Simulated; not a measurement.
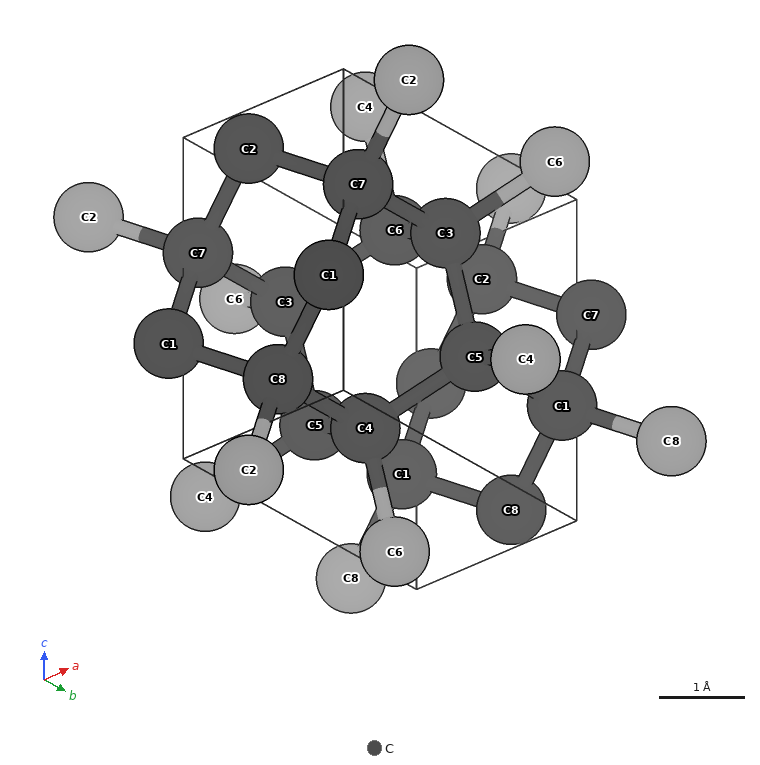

Figure 1. The structure as given in the input (ball-and-stick view of the cell of the calculation, seen at an oblique angle; neighbours outside the cell are drawn fainter; atoms are numbered from 1 in the order of the input). Near neighbours in the crystal (not all of them lie inside the picture): C has 4 C at 1.54 to 1.57 Å.

## C: geometry relaxation

C (P6₃/mmc, 8 atoms in the cell), computed with DFT PBE, scalar-relativistic, plane waves, PAW, no spin polarisation.

The structure derives from a Materials Project entry. It belongs to a series of runs on one base structure; here: 8 of 8 Si sites taken by C, cell and atoms relaxed. Figures and captions count atoms from 1; the log counts them from 0 in places.

Log:
```
Engine: dft, x86_64-unknown-linux-gnu
Pseudopotentials: kind: paw
Pseudopotential: C, paw, valence charge 4, recommended cutoff 420 eV (normal), C.paw
Functional definition: PBE
  parameter kappa = 0.804
  parameter beta = 0.06672455060314922
  exchange = pbe_x(kappa = kappa, mu = beta*pi^2/3)
  correlation = pbe_c(beta = beta)
Crystal: 8 atoms, lattice volume = 45.675 Å³
Basis set: ecut = 420 eV, 875 PW (Γ), exchange–correlation on 36×60×60 points (8 copies of the dense FFT grid, shifted against one another)
Bands: 24, of which v1, the nominal top of the filled ones, is band 16 counted from 1 (15 counted from 0)
Symmetry: 16 space group operations
Space group: P63/mmc (ITA 194), of the structure as read, at distance tolerance 3.6e-5 Å
k-points: 175 of 768
Non-local potential: C, projectors of the file, l = 0: 2, l = 1: 2, l = 2: 1
PAW form: soft (Blöchl's): semilocal exchange-correlation on the pseudo side does not see the compensation charge
PAW one-centre angular grid: C, 110 points (default); XC on 64 Gauss nodes
Initial density: superposition of atomic densities (neutral atoms: chi_scale 0, normalization atom), corrected by the library's trained network
Initial wavefunctions: pseudopotential atomic-orbital guess
Functional: x = pbe(κ = 0.804, μ = 0.2195149727645171), c = pbe(β = 0.06672455060314922)
SCF iter   1: F=—  HF=-2006.267283 eV  |F-HF|=—  |Δ(HF+E_count)|=         —  Δρ=3.81e-3  dr2=3.16e-3  ethr=1.77e-3  ⟨swp⟩=5.9  Hψ=20035  notcnv=0
preconditioner: auto → none  [insulator: Δε(μ)=3.360 eV  Ē_g=16.850 eV  σ=0.010 eV  W_gap=1.00  n_scr=10 (ndim 8)  ℏωp=31.1 eV  f_vac=0.000  D(μ)=0.00/eV (n_scr^D=0)  ε∞_Penn≈4.4]
SCF iter   2: F=—  HF=-2006.266514 eV  |F-HF|=—  |Δ(HF+E_count)|=   7.68e-4  Δρ=1.70e-3  dr2=4.96e-4  ethr=9.87e-6  ⟨swp⟩=2.2  Hψ=9121  notcnv=0  defer=497
SCF iter   3: F=—  HF=-2006.266631 eV  |F-HF|=—  |Δ(HF+E_count)|=   1.16e-4  Δρ=2.22e-4  dr2=5.52e-6  ethr=1.55e-6  ⟨swp⟩=2.4  Hψ=6748  notcnv=0  defer=497
SCF iter   4: F=—  HF=-2006.266701 eV  |F-HF|=—  |Δ(HF+E_count)|=   7.00e-5  Δρ=1.26e-5  dr2=5.05e-8  ethr=1.73e-8  ⟨swp⟩=2.3  Hψ=6233  notcnv=0  defer=497
iter 5 did not close the SCF: its close was put off for the readings that it lacked (scf_convergence_deferred on its scf_iter line)
SCF iter   5: F=-2006.266701 eV  HF=-2006.266701 eV  |F-HF|=1.15e-9  |Δ(HF+E_count)|=   1.43e-8  Δρ=2.12e-6  dr2=6.60e-10  ethr=1.58e-10  ⟨swp⟩=2.0  Hψ=6228  notcnv=0  defer=497
SCF iter   6: F=-2006.266701 eV  HF=-2006.266701 eV  |F-HF|=3.59e-11  |Δ(HF+E_count)|=   1.24e-9  Δρ=3.38e-7  dr2=1.87e-11  ethr=2.06e-12  ⟨swp⟩=5.3  Hψ=15185  notcnv=0
SCF 1 converged in 6 iterations: F = -2006.266701 eV  dr2 = 1.87e-11
  greatest PAW one-centre occupation: 0.644 electrons in one spin orbital (limit 2), on the C atom at site 7 (counted from 0), in its partial waves of l = 0
relax step   1: F+E_penalty+E_count = -2006.26670077 eV  Δ(F+E_penalty+E_count) = +0.000e0 eV  max|allowed force component| = 2.342e-3 eV/Å  Δτ_max = 0.0000 Å  P = -0.018 GPa  Ω = 45.675 Å³  (6 SCF iters, dr2 threshold 1.00e-7 eV, accepted)
Initial density: handed on by an earlier stage of this run
Initial wavefunctions: pseudopotential atomic-orbital guess (no wavefunctions were taken with the density)
iter 1 solved again at ethr=6.25e-9 eV; its pass at ethr=3.10e-3 eV (dr2=2.00e-6 eV) is discarded
SCF iter   1: F=—  HF=-2006.266639 eV  |F-HF|=—  |Δ(HF+E_count)|=         —  Δρ=1.40e-6  dr2=2.08e-10  ethr=6.25e-9  ⟨swp⟩=3.8  Hψ=33547  notcnv=0
preconditioner: auto → none  [insulator: Δε(μ)=3.356 eV  Ē_g=16.850 eV  σ=0.010 eV  W_gap=1.00  n_scr=10 (ndim 8)  ℏωp=31.1 eV  f_vac=0.000  D(μ)=0.00/eV (n_scr^D=0)  ε∞_Penn≈4.4]
SCF iter   2: F=-2006.266701 eV  HF=-2006.266701 eV  |F-HF|=2.73e-10  |Δ(HF+E_count)|=   6.18e-5  Δρ=7.48e-7  dr2=6.81e-11  ethr=1.00e-12  ⟨swp⟩=7.1  Hψ=19701  notcnv=0
SCF 2 converged in 2 iterations: F = -2006.266701 eV  dr2 = 6.81e-11
relax step   2: F+E_penalty+E_count = -2006.26670077 eV  Δ(F+E_penalty+E_count) = +1.319e-11 eV  max|allowed force component| = 2.341e-3 eV/Å  Δτ_max = 0.0000 Å  P = -0.018 GPa  Ω = 45.675 Å³  stress off target by 2.35e-2 GPa  SCF on the basis re-selected at this cell (its energy is not comparable with the rows above)  (2 SCF iters)
```

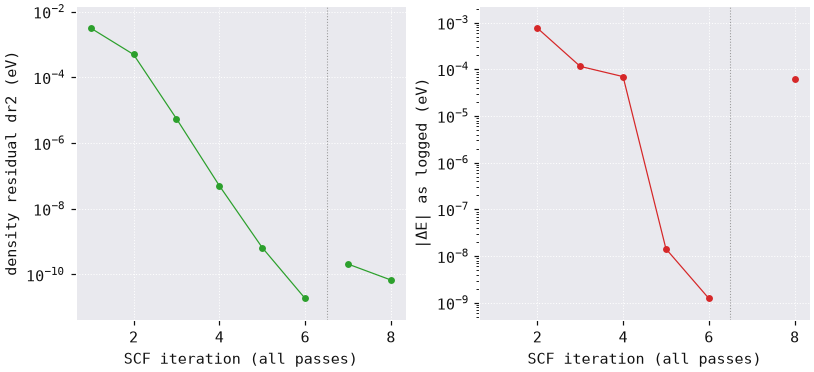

Figure 2. Convergence of the self-consistent field: density residual dr2 and size of the energy change against the SCF iteration. The dotted lines part the SCF passes of the relaxation: geometry steps, rejected trials and re-solves on a re-selected basis. The passes take 6 and 2 iterations.

```
basis re-selected at this cell: Δ(F+E_penalty+E_count) = +1.319e-11 eV, ΔP = -0.000 GPa vs the last step (what re-selecting the basis moved, of the pressure what is left beyond the Pulay correction that the steps carried, after the strain that the cell walked since its last selection, with what the two solves' SCF thresholds leave and, on support functions, any second-order correction that the steps lacked; it is no measure of the basis error at this ecutwfc). This SCF's stress stands 2.35e-2 GPa from its target on what of the cell is left free (relax.cell.stress_tol is 1.50e-1 GPa) and its largest allowed force component is 2.34e-3 eV/Å (relax.f_tol is 1.50e-2 eV/Å): within both
SCF converged after 2 iterations
Free energy (F): -2006.266701 eV
Harris-Foulkes:  -2006.266701 eV  (|F-HF|=2.73e-10)
Internal energy: -2006.266701 eV  (E = F + TS)
E sigma→0 (E₀):  -2006.266701 eV
Fermi energy:    15.158617 eV
--- Per-component energies (eV) ---
  E_band       = 136.361100
  E_kinetic    = 736.483286
  E_local      = -495.176552  (includes V_loc(G=0)·N_el)
  E_nonlocal   = 213.118928
  E_hartree    = 109.179015
  E_xc         = -389.356325
  E_vxc        = -483.347929  (∫ρ·V_xc dr)
  E_paw        = -793.592742  (= ΣΔE_a)
  E_vpaw       = -53.074608  (= ΣTr[D̂ρ^β])
  E_aug_tail   = 0.000068  (compensation charges beyond the density's cutoff)
  E_ewald      = -1386.922379
  E_smearing   = -0.000000  (= −TS)
  E_closure    = -0.000000  (closes the sum)
  Σ components = -2006.266701   (vs F -2006.266701, Δ=0.00e0)
--- Forces (eV/Å), atoms counted from 1 ---
  atom   1  C     -0.00004021     0.00002321     0.00234082
  atom   2  C     -0.00004021     0.00002321     0.00234082
  atom   3  C      0.00004021    -0.00002321     0.00234082
  atom   4  C      0.00004021    -0.00002321     0.00234082
  atom   5  C     -0.00004021     0.00002321    -0.00234082
  atom   6  C     -0.00004021     0.00002321    -0.00234082
  atom   7  C      0.00004021    -0.00002321    -0.00234082
  atom   8  C      0.00004021    -0.00002321    -0.00234082
  max |Σ_I F_I| component: 3.47e-17 eV/Å
--- Stress (GPa, compression-positive) ---
       -0.022485      -0.000602       0.000000
       -0.000602      -0.023181       0.000000
        0.000000       0.000000      -0.009697
  P = ⅓ Tr σ = -0.0185 GPa (-0.185 kbar)
--- Band table (eV; the first three rows and the last of 175) ---
  k-point 0: bands = ["-8.2155", "-2.9928", "-2.6769", "-1.1687", "-0.1321", "2.1554", "3.5072", "4.2752", "7.0542", "7.5819", "10.3569", "10.4142", "10.4142", "13.0105", "13.4806", "13.4806", "17.9637", "18.4523", "18.4523", "18.8156", "21.5177", "21.5680", "21.7659", "21.8511"]
  k-point 1: bands = ["-8.1188", "-3.7277", "-2.5899", "-0.3056", "-0.0421", "1.4166", "3.9271", "4.3804", "7.1432", "8.0108", "9.9176", "10.2095", "10.4416", "12.8639", "13.0548", "13.2959", "18.0026", "18.5220", "18.7164", "18.9927", "21.7226", "21.7319", "21.7391", "21.8287"]
  k-point 2: bands = ["-7.8294", "-4.8307", "-2.3289", "0.2247", "0.3909", "1.0922", "3.3111", "5.8030", "7.4056", "8.6464", "8.9408", "9.6907", "10.6915", "11.9757", "12.4538", "12.8278", "18.1076", "18.5812", "19.3843", "19.4006", "21.3972", "21.6321", "22.1828", "22.6542"]
  k-point 174: bands = ["-1.4985", "-1.4985", "-1.4985", "-1.4985", "0.5514", "0.5514", "0.5514", "0.5514", "8.4107", "8.4107", "8.4107", "8.4107", "8.6887", "8.6887", "8.6887", "8.6887", "19.3587", "19.3587", "19.3587", "19.3587", "19.9700", "19.9700", "19.9700", "19.9700"]
--- Relaxed structure (1 steps of the walk, 1 accepted, 1 SCFs on fresh bases) ---
  F+E_penalty+E_count = -2006.26670077 eV   max|allowed force component| = 2.341e-3 eV/Å   (the final SCF, on the basis selected at the relaxed cell)
  cell:  # Å, volume = 45.6752 Å³
    - [-1.2558012657300637, -2.1751115964826426, 0.0]
    - [0.0, 0.0, -4.1804050723]
    - [3.7674037972300636, -2.175111596447928, 0.0]
  atoms:
    - { symbol: C, position: [-5.551115123125783e-17, 0.9372775341999999, 0.3333333333] }
    - { symbol: C, position: [0.4999999999999999, 0.9372775341999999, 0.8333333332999999] }
    - { symbol: C, position: [-1.1102230246251565e-16, 0.4372775341999999, 0.6666666666999999] }
    - { symbol: C, position: [0.4999999999999999, 0.4372775341999999, 0.16666666669999997] }
    - { symbol: C, position: [-5.551115123125783e-17, 0.5627224657999998, 0.3333333333] }
    - { symbol: C, position: [0.4999999999999999, 0.5627224657999998, 0.8333333332999999] }
    - { symbol: C, position: [-1.1102230246251565e-16, 0.06272246579999999, 0.6666666666999999] }
    - { symbol: C, position: [0.4999999999999999, 0.06272246579999999, 0.16666666669999997] }
```

Trajectory as extended XYZ (Å, eV, eV/Å), 2 frames, from step=1 to step=2:
```
8
Lattice="-1.2558 -2.1751 0.0000 0.0000 0.0000 -4.1804 3.7674 -2.1751 0.0000" Properties=species:S:1:pos:R:3:forces:R:3 step=1 energy=-2006.26670 pressure_GPa=-0.02
C     1.2558   -0.7250   -3.9182    0.0000   0.0000   0.0023
C     2.5116   -2.9001   -3.9182    0.0000   0.0000   0.0023
C     2.5116   -1.4501   -1.8280    0.0000   0.0000   0.0023
C     0.0000   -1.4501   -1.8280    0.0000   0.0000   0.0023
C     1.2558   -0.7250   -2.3524    0.0000   0.0000  -0.0023
C     2.5116   -2.9001   -2.3524    0.0000   0.0000  -0.0023
C     2.5116   -1.4501   -0.2622    0.0000   0.0000  -0.0023
C     0.0000   -1.4501   -0.2622    0.0000   0.0000  -0.0023
8
Lattice="-1.2558 -2.1751 0.0000 0.0000 0.0000 -4.1804 3.7674 -2.1751 0.0000" Properties=species:S:1:pos:R:3:forces:R:3 step=2 energy=-2006.26670 pressure_GPa=-0.02
C     1.2558   -0.7250   -3.9182    0.0000   0.0000   0.0023
C     2.5116   -2.9001   -3.9182    0.0000   0.0000   0.0023
C     2.5116   -1.4501   -1.8280    0.0000   0.0000   0.0023
C     0.0000   -1.4501   -1.8280    0.0000   0.0000   0.0023
C     1.2558   -0.7250   -2.3524    0.0000   0.0000  -0.0023
C     2.5116   -2.9001   -2.3524    0.0000   0.0000  -0.0023
C     2.5116   -1.4501   -0.2622    0.0000   0.0000  -0.0023
C     0.0000   -1.4501   -0.2622    0.0000   0.0000  -0.0023
```

The run was set up as follows.

The input:
```yaml
crystal:
  lattice:
    - [-1.2558012657, -2.1751115965, 0.0]
    - [0.0, 0.0, -4.1804050723]
    - [3.7674037972, -2.1751115965, 0.0]
  atoms:
    - { symbol: C, position: [0.0, 0.9372775342, 0.3333333333] }
    - { symbol: C, position: [0.5, 0.9372775342, 0.8333333333] }
    - { symbol: C, position: [0.0, 0.4372775342, 0.6666666667] }
    - { symbol: C, position: [0.5, 0.4372775342, 0.1666666667] }
    - { symbol: C, position: [0.0, 0.5627224658, 0.3333333333] }
    - { symbol: C, position: [0.5, 0.5627224658, 0.8333333333] }
    - { symbol: C, position: [0.0, 0.0627224658, 0.6666666667] }
    - { symbol: C, position: [0.5, 0.0627224658, 0.1666666667] }
basis:
  ecutwfc: 420
kpoints:
  mp_grid: { grid: [12, 8, 8] }
hamiltonian:
  xc: pbe
scf:
  occupations: { method: gaussian, width: 0.01 }
output:
  forces: true
  stress: true
  eigenvalues: true
relax:
  adjacent_minimum: "off"
  f_tol: 0.015
  max_steps: 60
  cell: { stress_tol: 0.15 }
```

Launched with:
```bash
dft run input.yaml --threads 1 --pin off --max-ram 2560MiB --backend cpu --events-out ev --progress --plain --runs-dir out
```

Key numbers:

| quantity | value |
| --- | --- |
| outcome | converged |
| space group (tolerance 0.01 Å) | P6₃/mmc (194) |
| electrons treated | 32 |
| free energy | −2006.2667 eV |
| Fermi energy | 15.159 eV |
| gap on the k-point mesh | 3.36 eV |
| pressure | −0.02 GPa |
| final volume | 45.68 Å³ |
| largest force (length of the vector) at the end | 0.002 eV/Å |
| final cell | a = 2.512 Å, b = 4.180 Å, c = 4.350 Å, α = 90.00°, β = 90.00°, γ = 90.00° |
| hardware | 1 thread of Intel Xeon @ 2.90GHz (Ice Lake), 192 GiB of memory available, shared host |
| wall time | 23 s |
| peak memory | 0.49 GiB |
